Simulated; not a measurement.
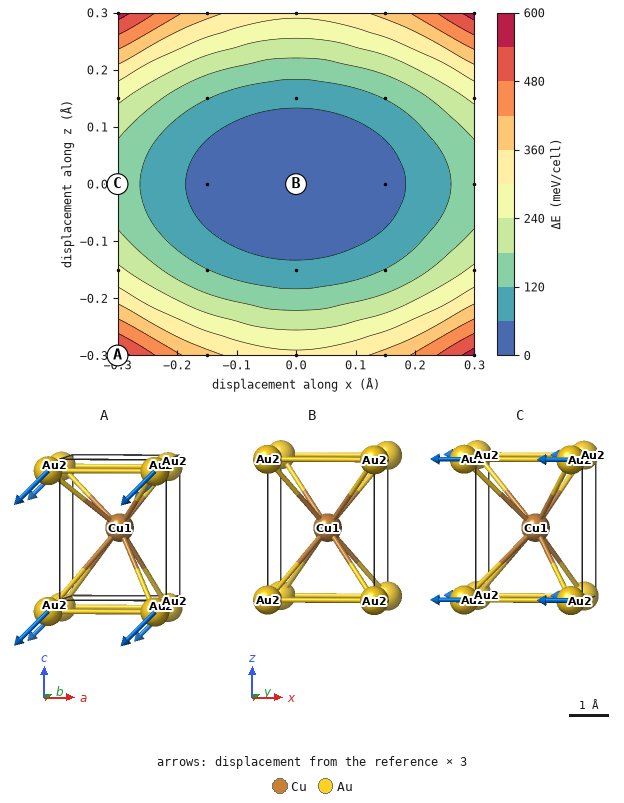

Energy scan for solid CuAu (P4/mmm), in which Au2 (one in each cell of 2 atoms) is moved over the plane of the Cartesian directions x and z, all else fixed. The map is interpolated between the computed points (dots). The lettered frames are marked on it. A ball-and-stick model of the cell of the calculation, seen nearly along the normal of the scanned plane. Blue arrows: displacements from the reference.

Computed with an electronic-structure code, DFT PBEsol, scalar-relativistic, plane waves, PAW. Set-up: plane-wave cutoff 420 eV; k-point mesh 18 × 18 × 14; occupations gaussian; smearing width 0.15 eV; no spin polarisation. Energies (free energies at the smearing named) are counted from the cell as listed in its source, which wasn't relaxed.

Q: Describe the energy landscape.

A: In pairs of (displacement along x (Å); displacement along z (Å)): the lowest computed point lies at (0.00, 0.00) (0 meV/cell), the highest at (−0.30, −0.30), (0.30, 0.30), (0.30, −0.30), (−0.30, 0.30) (568 meV/cell).  Over the ranges scanned the energy rises more along the second axis, the displacement along z. The frames lie at A (−0.30, −0.30): 568 meV/cell, B (0.00, 0.00): 0 meV/cell, C (−0.30, 0.00): 151 meV/cell.

Timing: 9 of the runs behind this (PBEsol single point; inputs of 2 atoms) took 16 to 95 s of wall time each (median 64 s), on one thread of Arm Neoverse V1 or Arm Neoverse V2. Launch command: `dft run input.yaml --threads 1 --pin off --max-ram 2560MiB --backend cpu --events-out ev --progress --plain --runs-dir out`. The hosts were shared with other jobs. The program was a development build.
